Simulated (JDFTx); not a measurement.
System: HgSe (space group F-43m).

Computed with JDFTx 1.7.0 (patched build): plane-wave DFT, no spin polarisation; energies at scaled volumes of the given cell, shape and fractions fixed, counted from the fit's minimum, third-order Birch-Murnaghan fit. All runs: no spin polarisation.

k mesh 8×8×8; occupations Fermi–Dirac; smearing width 0.05 eV; wave cutoff 1170 eV; density cutoff 9361 eV.

Settings that differ: PBEsol: potentials PseudoDojo-SR-PBEsol-0.4.1-standard; LDA: potentials PseudoDojo-SR-LDA-0.4.1-standard.

Predict the energy against volume, with one curve for each functional. The cases: PBEsol; LDA.

The fitted equilibrium volumes, smallest first, are LDA 27.834, PBEsol 28.805 Å³/atom. The fitted bulk moduli, smallest first, are PBEsol 51.7, LDA 58.1 GPa.

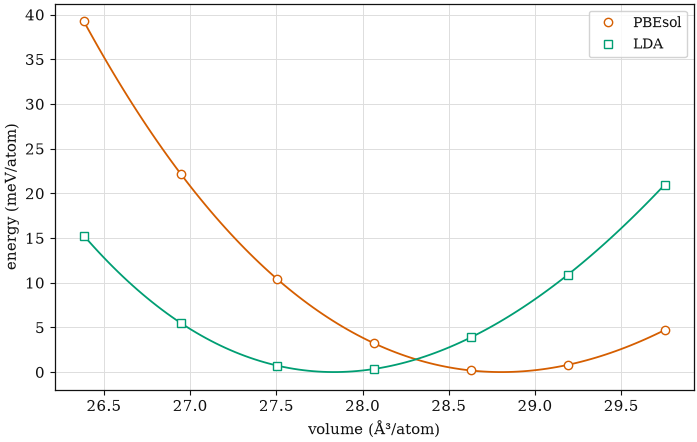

Caveats: spin-orbit coupling left out, heavy elements.
